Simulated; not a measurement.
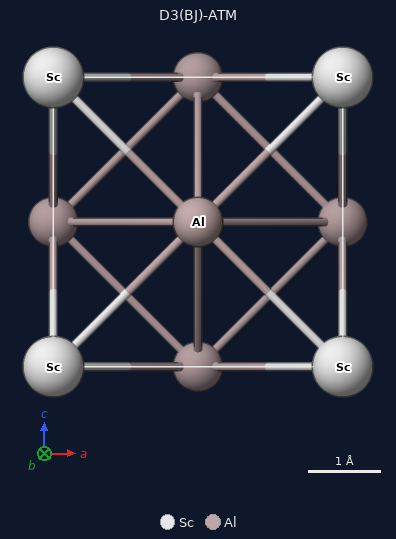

Solid ScAl₃ (set up in Pm-3m), relaxed (cell and atoms) with several dispersion corrections. The picture shows the result with D3(BJ)-ATM. The picture is a ball-and-stick view of the cell of the calculation, seen along the b axis.

Computed with an electronic-structure code: PBEsol, built-in PAW. Settings: plane-wave cutoff 420 eV; k-point mesh 7 × 7 × 7; occupations fermi-dirac; smearing width 0.05 eV; no spin polarisation; cell and atoms relaxed; force threshold 0.01 eV/Å.

```json
{"dispersion correction": "D3(BJ)", "volume (Å³/atom)": "?", "a (Å)": "?"}
{"dispersion correction": "D3(BJ)-ATM", "volume (Å³/atom)": "16.314", "a (Å)": "4.026"}
{"dispersion correction": "D4", "volume (Å³/atom)": "16.538", "a (Å)": "4.044"}
{"dispersion correction": "none", "volume (Å³/atom)": "16.871", "a (Å)": "4.071"}
```

> Estimate the missing row from the others, and compare with the calculation.

With D3(BJ) the volume is the smallest of the series, below D3(BJ)-ATM (16.314). The calculation gives 16.232 Å³/atom (a = 4.019 Å). In order of volume: D3(BJ) < D3(BJ)-ATM < D4 < none; the spread is 3.9 %.

Whether another phase lies lower wasn't checked.

Run times: 4 timed runs behind this (inputs of 4 atoms) needed 1.4 to 2 s of wall time each, on 2 threads of AMD EPYC 9R45 (Zen 5). For example: PBEsol cell relaxation, 1.4 s; PBEsol+D3(BJ) cell relaxation, 1.6 s; PBEsol+D4 cell relaxation, 1.9 s. This isn't a like-for-like benchmark. The hosts were shared with other jobs. The program was a development build.
